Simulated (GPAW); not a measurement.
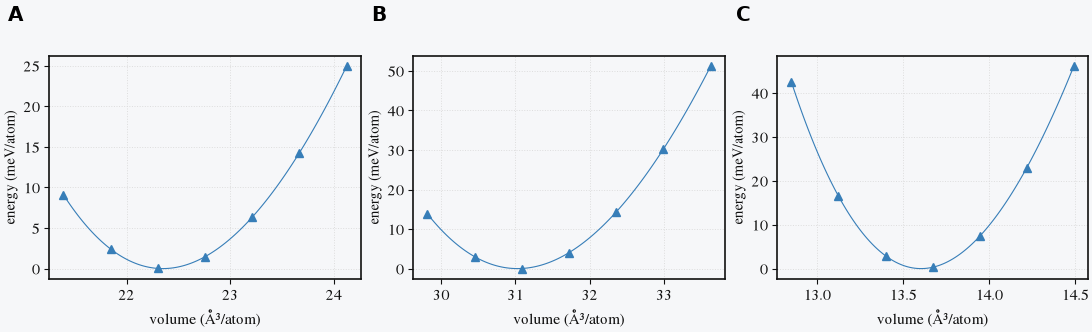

Each panel shows the energy against volume for one of these solids: MoS₂, P-3m1 (No. 164); Rh, Fm-3m (No. 225); ZnSe, F-43m (No. 216).

Computed with GPAW 26.7.0: PAW DFT in plane waves, on a grid or in atomic orbitals, no spin polarisation; energies at scaled volumes of the given cell, shape and fractions fixed, counted from the fit's minimum, third-order Birch-Murnaghan fit. Level: PBEsol.

Match the panels to the solids.

A is ZnSe (energy from 0.02 meV/atom to 24.93 meV/atom, V0 22.35 Å³/atom, B0 65.4 GPa); B is MoS₂ (energy from 0.03 meV/atom to 51.17 meV/atom, V0 31.03 Å³/atom, B0 87.2 GPa); C is Rh (energy from 0.30 meV/atom to 46.09 meV/atom, V0 13.6 Å³/atom, B0 290 GPa).

For MoS₂, limits of the calculation: the atomic fractions, and in a volume scan the shape, are frozen while scaling, which makes layered, chain and framework solids too stiff.

Run times: 3 timed runs behind this (PBEsol equation of state) needed 55 s to 6.2 min of wall time each, on 1 to 4 threads or MPI ranks of Arm Neoverse V1 or Arm Neoverse V2. The hosts were shared with other jobs.
